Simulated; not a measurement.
## AlN: a changed input and its effect

System: AlN (Fm-3m, 2 atoms in the cell).
Method of run A: DFT PBE, scalar-relativistic, plane waves, PAW, no spin polarisation.

The structure derives from a Materials Project entry. Text and figures count atoms from 1; the logs count them from 0 in places.

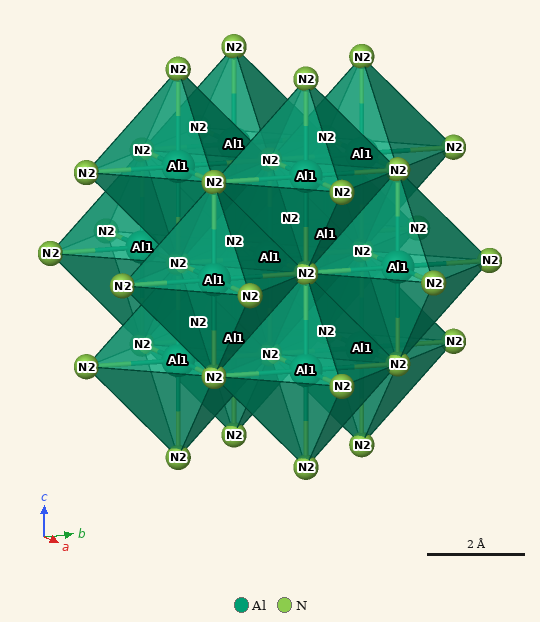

Figure 1. The structure as given in the input (polyhedral view of the cell 4 times as large as that of the calculation, set on its symmetry axes, seen slightly off an axis; polyhedra are completed across the faces of the cell; atoms are numbered from 1 in the order of the input).

**Input file, run A**
```yaml
crystal:
  lattice:
    - [0.0, 2.0352630581, 2.0352630581]
    - [2.0352630581, 0.0, 2.0352630581]
    - [2.0352630581, 2.0352630581, 0.0]
  atoms:
    - { symbol: Al, position: [0.5, 0.5, 0.5] }
    - { symbol: "N", position: [0.0, 0.0, 0.0] }
basis:
  ecutwfc: 420
kpoints:
  mp_grid: { grid: [10, 10, 10] }
  band_path:
    path:
      - [0.0, 0.0, 0.0]
      - [0.5, 0.0, 0.5]
      - [0.625, 0.25, 0.625]
      - [0.375, 0.375, 0.75]
      - [0.5, 0.5, 0.5]
      - [0.5, 0.25, 0.75]
      - [0.0, 0.5, 0.5]
    npoints: 1
hamiltonian:
  xc: pbe
scf:
  occupations: { method: gaussian, width: 0.02 }
  n_extra_bands: 4
output:
  forces: true
  stress: true
  eigenvalues: true
  write_density: true
  write_potential: true
  elf: true
  volumetric_format: npy
```

Launched with:
```bash
dft run input.yaml --threads 1 --pin off --max-ram 2560MiB --backend cpu --events-out ev --progress --plain --runs-dir out
```

Hardware: 1 thread of AMD EPYC (Zen 3), 189 GiB of memory available, shared host.

**Output, shortened to warnings, some set-up lines, iterations and results (run A)**
```
Basis set: ecut = 420 eV, 331 PW (Γ), exchange–correlation on 40×40×40 points (8 copies of the dense FFT grid, shifted against one another)
Symmetry: 48 space group operations
k-points: 47 of 1000
Initial density: superposition of atomic densities (neutral atoms: chi_scale 0, normalization atom), corrected by the library's trained network
[...]
SCF iter   1: F=—  HF=-923.916565 eV  |F-HF|=—  |Δ(HF+E_count)|=         —  Δρ=1.24e-3  dr2=6.20e-5  ethr=1.77e-3  ⟨swp⟩=4.7  Hψ=2587  notcnv=0
SCF iter   2: F=—  HF=-923.916653 eV  |F-HF|=—  |Δ(HF+E_count)|=   8.72e-5  Δρ=6.31e-4  dr2=1.60e-5  ethr=7.75e-7  ⟨swp⟩=2.0  Hψ=1016  notcnv=0
SCF iter   3: F=—  HF=-923.916707 eV  |F-HF|=—  |Δ(HF+E_count)|=   5.41e-5  Δρ=8.89e-5  dr2=1.14e-6  ethr=2.00e-7  ⟨swp⟩=2.6  Hψ=592  notcnv=0
SCF iter   4: F=—  HF=-923.916706 eV  |F-HF|=—  |Δ(HF+E_count)|=   1.96e-7  Δρ=3.21e-5  dr2=1.17e-7  ethr=1.42e-8  ⟨swp⟩=2.1  Hψ=534  notcnv=0
SCF iter   5: F=-923.916706 eV  HF=-923.916706 eV  |F-HF|=5.25e-9  |Δ(HF+E_count)|=   2.90e-8  Δρ=1.32e-5  dr2=1.39e-8  ethr=1.46e-9  ⟨swp⟩=2.0  Hψ=508  notcnv=0
SCF iter   6: F=-923.916706 eV  HF=-923.916706 eV  |F-HF|=1.42e-11  |Δ(HF+E_count)|=  1.25e-11  Δρ=5.69e-7  dr2=2.66e-11  ethr=1.74e-10  ⟨swp⟩=4.3  Hψ=1685  notcnv=0
SCF 1 converged in 6 iterations: F = -923.916706 eV  dr2 = 2.66e-11
NSCF: frozen V_eff on 7 k-points
SCF converged after 6 iterations
Free energy (F): -923.916706 eV
Harris-Foulkes:  -923.916706 eV  (|F-HF|=1.42e-11)
Internal energy: -923.916706 eV  (E = F + TS)
E sigma→0 (E₀):  -923.916706 eV
Fermi energy:    13.161685 eV
--- Per-component energies (eV) ---
  E_band       = 37.190653
  E_kinetic    = 162.008870
  E_local      = -171.176651  (includes V_loc(G=0)·N_el)
  E_nonlocal   = 54.097243
  E_hartree    = 62.331784
  E_xc         = -102.919737
  E_vxc        = -109.561232  (∫ρ·V_xc dr)
  E_paw        = -594.708527  (= ΣΔE_a)
  E_vpaw       = -22.841286  (= ΣTr[D̂ρ^β])
  E_aug_tail   = 0.000098  (compensation charges beyond the density's cutoff)
  E_ewald      = -333.549785
  E_smearing   = -0.000000  (= −TS)
  E_closure    = 0.000000  (closes the sum)
  Σ components = -923.916706   (vs F -923.916706, Δ=0.00e0)
--- Forces (eV/Å), atoms counted from 1 ---
  atom   1  Al     0.00000000    -0.00000000     0.00000000
  atom   2  N     -0.00000000     0.00000000     0.00000000
  max |Σ_I F_I| component: 2.14e-31 eV/Å
--- Stress (GPa, compression-positive) ---
        0.004084      -0.000000       0.000000
       -0.000000       0.004084       0.000000
        0.000000       0.000000       0.004084
  P = ⅓ Tr σ = 0.0041 GPa (0.041 kbar)
```

The input of run B differs as follows (lines with − go, lines with + come):
```diff
-  ecutwfc: 420
+  ecutwfc: 500
-  xc: pbe
+  xc: r2scan
-  write_density: true
-  write_potential: true
-  elf: true
-  volumetric_format: npy
```

How does run B compare with run A?

The total energies belong to different methods, so their difference says nothing on which is more stable or more accurate. The gap on the mesh goes from 4.44 to 5.28 eV. The pressure goes from 0.00 to −6.39 GPa. The functional changes from PBE to r2SCAN. The number of SCF iterations is the same. The plane waves at Γ go from 331 to 411. On the same kind of shared host run B took about 2.6 times as long.

**Output, shortened to warnings, some set-up lines, iterations and results (run B)**
```
Basis set: ecut = 500 eV, 411 PW (Γ), exchange–correlation on 96×96×96 points (64 copies of the dense FFT grid, shifted against one another)
Symmetry: 48 space group operations
k-points: 47 of 1000
Initial density: superposition of atomic densities (neutral atoms: chi_scale 0, normalization atom), corrected by the library's trained network
[...]
SCF iter   1: F=—  HF=-928.010960 eV  |F-HF|=—  |Δ(HF+E_count)|=         —  Δρ=7.64e-3  dr2=1.02e-2  dr2_τ=1.57e-1  ethr=1.77e-3  ⟨swp⟩=5.0  Hψ=2706  notcnv=0
SCF iter   2: F=—  HF=-928.139847 eV  |F-HF|=—  |Δ(HF+E_count)|=   1.29e-1  Δρ=5.41e-3  dr2=2.99e-3  dr2_τ=1.09e-4  ethr=1.28e-4  ⟨swp⟩=3.0  Hψ=1228  notcnv=0
SCF iter   3: F=—  HF=-928.140384 eV  |F-HF|=—  |Δ(HF+E_count)|=   5.37e-4  Δρ=8.23e-4  dr2=1.16e-4  dr2_τ=8.36e-6  ethr=3.73e-5  ⟨swp⟩=2.6  Hψ=740  notcnv=0
SCF iter   4: F=—  HF=-928.140396 eV  |F-HF|=—  |Δ(HF+E_count)|=   1.19e-5  Δρ=3.46e-4  dr2=2.27e-5  dr2_τ=2.02e-6  ethr=1.45e-6  ⟨swp⟩=2.0  Hψ=668  notcnv=0
SCF iter   5: F=—  HF=-928.140395 eV  |F-HF|=—  |Δ(HF+E_count)|=   7.08e-7  Δρ=9.45e-5  dr2=1.65e-6  dr2_τ=2.49e-8  ethr=2.83e-7  ⟨swp⟩=2.2  Hψ=549  notcnv=0
SCF iter   6: F=-928.140395 eV  HF=-928.140395 eV  |F-HF|=2.49e-8  |Δ(HF+E_count)|=   4.93e-9  Δρ=1.94e-5  dr2=7.04e-8  dr2_τ=8.26e-10  ethr=1.25e-9  ⟨swp⟩=2.6  Hψ=1454  …
SCF 1 converged in 6 iterations: F = -928.140395 eV  dr2 = 7.04e-8
NSCF: frozen V_eff on 7 k-points
SCF converged after 6 iterations
Free energy (F): -928.140395 eV
Harris-Foulkes:  -928.140395 eV  (|F-HF|=2.49e-8)
Internal energy: -928.140395 eV  (E = F + TS)
E sigma→0 (E₀):  -928.140395 eV
Fermi energy:    13.394074 eV
--- Per-component energies (eV) ---
  E_band       = 33.448115
  E_kinetic    = 163.091817
  E_local      = -171.955702  (includes V_loc(G=0)·N_el)
  E_nonlocal   = 52.848378
  E_hartree    = 63.407562
  E_xc         = -99.904887
  E_vxc        = -120.744285  (∫ρ·V_xc dr)
  E_paw        = -601.988121  (= ΣΔE_a)
  E_vpaw       = -23.052722  (= ΣTr[D̂ρ^β])
  E_aug_tail   = 0.000015  (compensation charges beyond the density's cutoff)
  E_vtau       = 6.449132  (kinetic-family band-sum trace: ∫τ·v_τ [+ j·A + Jᵃ·Aᵃ] dr)
  E_ewald      = -333.549785
  E_core_change = -0.089673  (= ΣΔE_core)
  E_smearing   = -0.000000  (= −TS)
  E_closure    = 0.000000  (closes the sum)
  Σ components = -928.140395   (vs F -928.140395, Δ=0.00e0)
--- Forces (eV/Å), atoms counted from 1 ---
  atom   1  Al     0.00000000    -0.00000000    -0.00000000
  atom   2  N     -0.00000000    -0.00000000    -0.00000000
  max |Σ_I F_I| component: 4.60e-31 eV/Å
--- Stress (GPa, compression-positive) ---
       -6.388104       0.000000       0.000000
       -0.000000      -6.388104      -0.000000
        0.000000       0.000000      -6.388104
  P = ⅓ Tr σ = -6.3881 GPa (-63.881 kbar)
```

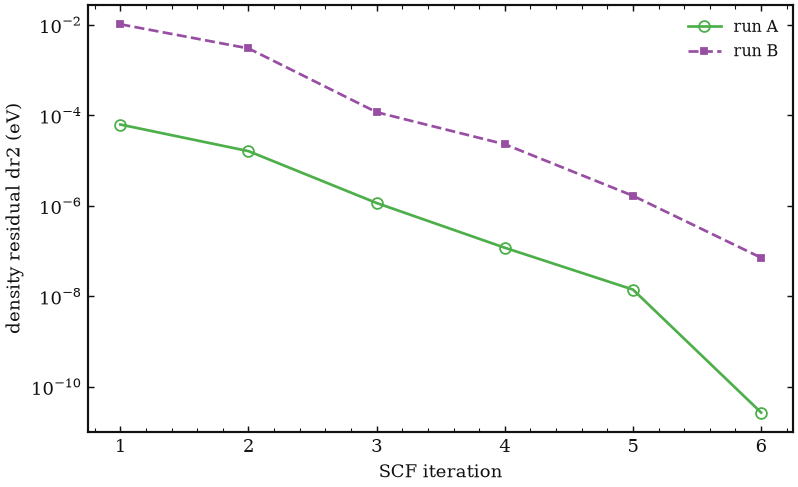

Figure 2. Convergence of the two runs: density residual dr2 against the SCF iteration. Run A takes 6 iterations in all, and run B takes 6.

**The two runs side by side**

| quantity | run A | run B |
| --- | --- | --- |
| outcome | converged | converged |
| free energy per atom (eV) | −461.9584 | −464.0702 |
| gap on the mesh (eV) | 4.44 | 5.28 |
| pressure (GPa) | 0.00 | −6.39 |
| largest force (eV/Å) | 0.000 | 0.000 |
| SCF iterations | 6 | 6 |
| irreducible k-points | 47 | 47 |
| plane waves at Γ | 331 | 411 |
| wall time (shared host) | 2.9 s | 7.4 s |

For run B: The cell is under a tension of 6.4 GPa at this level, so it is not at its volume of zero pressure.
